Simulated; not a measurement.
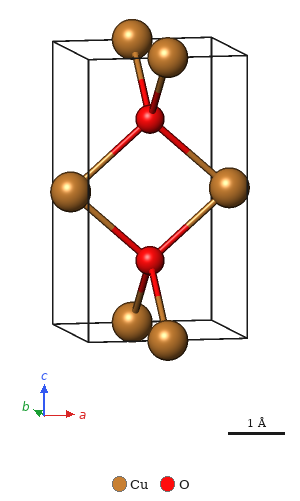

Normal modes of solid CuO, at the zone centre. A ball-and-stick model of the cell of the calculation, seen slightly off an axis.

Level of theory: DFT PBE, scalar-relativistic, plane waves, PAW. Set-up: plane-wave cutoff 420 eV; k-point mesh 16 × 16 × 10; occupations fermi dirac; smearing width 0.15 eV; no spin polarisation.

The frequencies depend somewhat on the k-mesh and the smearing.

Which optical modes does it have, at what frequencies, and is it stable there?

Answer. The calculation's cell holds 4 atoms, so there are 9 optical modes, in 6 levels. The optical modes span 2E_u + B₂u + E_g + A₂u + B₁g. No level is unstable.

```json
{"level": "1", "symmetry": "E_u", "frequency (cm⁻¹)": "171", "activity": "infrared-active"}
{"level": "2", "symmetry": "B₂u", "frequency (cm⁻¹)": "281", "activity": "silent"}
{"level": "3", "symmetry": "E_g", "frequency (cm⁻¹)": "283", "activity": "Raman-active"}
{"level": "4", "symmetry": "E_u", "frequency (cm⁻¹)": "452", "activity": "infrared-active"}
{"level": "5", "symmetry": "A₂u", "frequency (cm⁻¹)": "483", "activity": "infrared-active"}
{"level": "6", "symmetry": "B₁g", "frequency (cm⁻¹)": "512", "activity": "Raman-active"}
```

In this calculation the crystal has no gap, so free carriers would screen its infrared response.

The modes drawn as arrows (one member of each degenerate set):

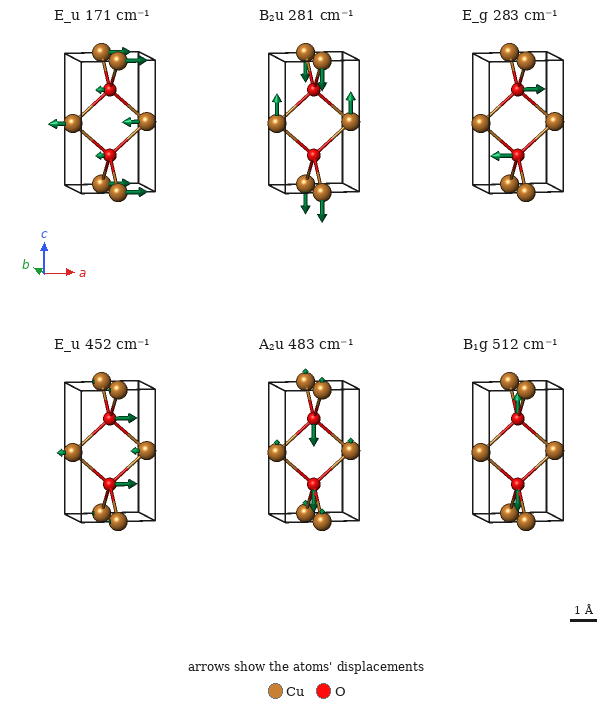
